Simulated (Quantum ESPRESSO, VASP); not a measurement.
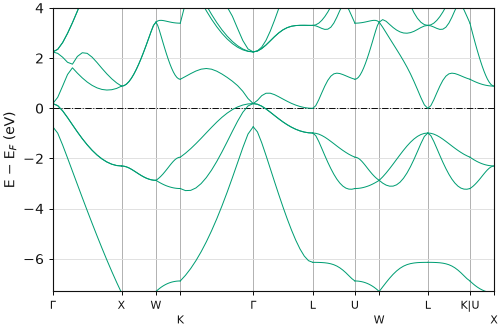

Band structure. Energies are counted from the Fermi level.

### Which of these calculations gave it?
A. HfN, space group P6/mmm (No. 191), 2 atoms in the cell (a = 3.433 Å, c = 3.970 Å (hexagonal axes)); PBE
B. diamond-type Sn, space group Fd-3m, 2 atoms in the primitive cell (cubic a = 6.535 Å); PBEsol
C. CuO, space group Cc, 4 atoms in the primitive cell (a = 2.90 Å, b = 2.90 Å, c = 5.13 Å, α = 97.78°, β = 97.78°, γ = 72.32°); PBEsol

B. A metal: bands cross the Fermi level along this path. At K the nearest levels lie 1.95 eV below and 1.16 eV above the Fermi level. A face-centred cubic lattice: the path Γ–X–W–K–Γ–L–U–W–L–K|U–X runs through the special points of its Brillouin zone.

Level of theory: PBEsol, VASP PAW PBE potentials, release 64 (Sn_d), no spin polarisation, no spin-orbit coupling, 8×8×8 k mesh, 520 eV cutoff, Gaussian smearing of 0.02 eV; code VASP.

The PAW data sets were made with another functional. Spin-orbit coupling is left out, which matters for Sn. The bands overlap only a little at an even electron count, and semilocal functionals can close small gaps, so the real material need not be a metal. This isn't the form of Sn at room conditions, which is tetragonal (white tin). The cell was derived from a database entry in an earlier step, so it needn't be the measured one.

Wall times: PBEsol band structure in Quantum ESPRESSO (4 atoms), 2 min on 2 MPI ranks. Between them, the runs used 1 to 2 MPI ranks of various AMD EPYC, Arm Neoverse and Intel Xeon processors. The hosts were shared with other jobs, which can slow a run.
